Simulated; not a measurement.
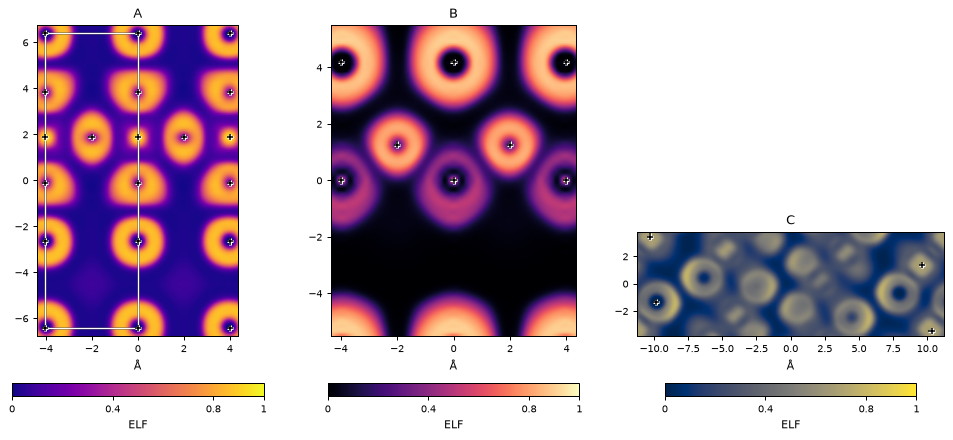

The electron localisation function of 3 systems, each on a plane through atoms (crosses mark nuclei in the plane).

All numbers below come from Kohn-Sham DFT of a periodic cell, RPBE, built-in PAW.

System 1: TePt, the (111) plane of the conventional cell. Space group R-3m.

```
CELL_PARAMETERS angstrom
4.04076 0.00000 0.00000
-2.02038 3.49940 0.00000
0.00000 0.00000 21.37670
ATOMIC_POSITIONS crystal
Pt 0.00000 0.00000 0.13159
Pt 0.66667 0.33333 0.46493
Pt 0.33333 0.66667 0.79826
Pt 0.66667 0.33333 0.20174
Pt 0.33333 0.66667 0.53507
Pt 0.00000 0.00000 0.86841
Te 0.33333 0.66667 0.07375
Te 0.00000 0.00000 0.40709
Te 0.66667 0.33333 0.74042
Te 0.33333 0.66667 0.25958
Te 0.00000 0.00000 0.59291
Te 0.66667 0.33333 0.92625
```

System 2: Sr2CuO3, the (100) plane of the conventional cell. Space group Immm.

```
Sr Cu O
1.0
     3.59478    0.00000    0.00000
     0.00000    4.02494    0.00000
     0.00000    0.00000   12.80660
Sr Cu O
4 2 6
Direct
  0.00000 0.50000 0.35355
  0.50000 0.00000 0.85355
  0.50000 0.00000 0.14645
  0.00000 0.50000 0.64645
  0.00000 0.50000 0.00000
  0.50000 0.00000 0.50000
  0.00000 0.00000 0.00000
  0.50000 0.50000 0.50000
  0.00000 0.50000 0.15463
  0.50000 0.00000 0.65463
  0.50000 0.00000 0.34537
  0.00000 0.50000 0.84537
```

System 3: BiBrO, the (100) plane of the conventional cell. Space group P4/nmm.

```
CELL_PARAMETERS angstrom
3.98681 0.00000 0.00000
0.00000 3.98681 0.00000
0.00000 0.00000 10.29756
ATOMIC_POSITIONS crystal
Bi 0.50000 0.00000 0.87658
Bi 0.00000 0.50000 0.12342
Br 0.50000 0.00000 0.28369
Br 0.00000 0.50000 0.71631
O 0.50000 0.50000 0.00000
O 0.00000 0.00000 0.00000
```

Q: Match each panel to its system.

A: Panel A is system 2, Sr2CuO3: the plane holds Sr, Cu and O. Cu–O (1.98 Å): the ELF peaks at about 0.80 in the valence shell of O, 0.6 Å from its nucleus, and is about 0.25 at the midpoint: no shared electron pair shows on this line. Panel B is system 3, BiBrO: the plane holds Bi, Br and O. Bi–O (2.36 Å): the ELF peaks at about 0.85 in the valence shell of O, 0.6 Å from its nucleus, and drops to about 0.20 between the two atoms: no localised pair shows between them. Panel C is system 1, TePt: the plane holds Pt and Te.

Run times: 3 timed runs behind this (RPBE cell relaxation; inputs of 4 to 6 atoms) took 48 s to 2.8 min of wall time each, on 2 threads of Intel Xeon 6975P-C (Granite Rapids) or Intel Xeon Platinum 8259CL (Skylake/Cascade Lake). Launch command: `dft run input.yaml --threads 2 --pin off --max-ram 5632MiB --backend cpu --events-out ev --progress --plain --runs-dir out`. The hosts were shared, so the times are rough. The program was a development build.
